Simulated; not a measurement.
```
Ta Bi O
1.0
    -7.05945    0.00000    0.05003
     0.00000    3.73161    0.00000
     2.46459    0.00000  -12.77867
Ta Bi O
2 6 14
Direct
  0.94611 0.50000 0.49354
  0.44611 0.00000 0.49354
  0.50692 0.50000 0.98493
  0.00692 0.00000 0.98493
  0.72229 0.00000 0.26238
  0.22229 0.50000 0.26238
  0.76189 0.50000 0.72210
  0.26189 0.00000 0.72210
  0.96633 0.50000 0.34209
  0.46633 0.00000 0.34209
  0.68485 0.50000 0.52961
  0.18485 0.00000 0.52961
  0.57394 0.50000 0.17421
  0.07394 0.00000 0.17421
  0.93852 0.00000 0.80177
  0.43852 0.50000 0.80177
  0.84036 0.00000 0.45480
  0.34036 0.50000 0.45480
  0.54173 0.00000 0.64499
  0.04173 0.50000 0.64499
  0.83025 0.50000 0.97694
  0.33025 0.00000 0.97694
```

Space group Cm; a cell that goes back to a database of computed crystals (as listed there, or changed since), not necessarily the ambient phase; started from the database_8 prototype, which need not be the ambient phase.

All numbers below come from DFT PBE, scalar-relativistic, plane waves, PAW.

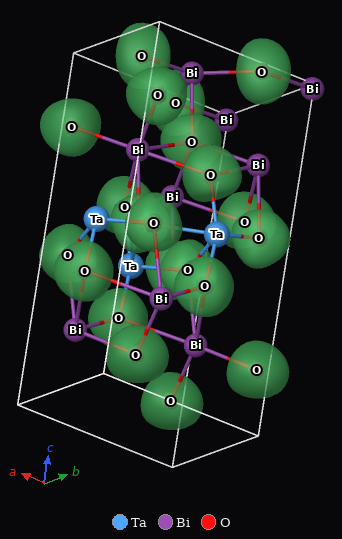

TaBi3O7. Isosurface of the ELF at 0.6 (green), seen at an oblique angle. Only the valence region is drawn (cores and ρ < 0.01 e/Å³ removed). Sticks mark near contacts.

> What do the ELF domains correspond to?

The ELF exceeds this value in 14 regions wrapped around O (the valence shell of each), counted in one cell of 22 atoms. Regions shared between cells count once. Profiles from the grid: Ta–O (1.95 Å): the ELF peaks at about 0.80 in the valence shell of O, 0.6 Å from its nucleus, and drops to about 0.25 between the two atoms; no localised pair shows between them. Bi–O (2.24 Å): the ELF peaks at about 0.80 in the valence shell of O, 0.6 Å from its nucleus, and drops to about 0.25 between the two atoms; no localised pair shows between them.

> Metal or insulator at this level of theory?

It is gapped, with a Kohn–Sham gap of 1.9 eV at the computed k-points, an upper bound to the gap of this method.

Run time: the PBE cell relaxation behind this (11 atoms in its input) needed 13 min (wall time) on one thread of Intel Xeon Platinum 8488C (Sapphire Rapids), with a peak memory of 0.68 GiB. Command: `dft run input.yaml --threads 1 --pin off --max-ram 2560MiB --backend cpu --events-out ev --progress --plain --runs-dir out`. The host was shared, so the time is rough. The program was a development build.
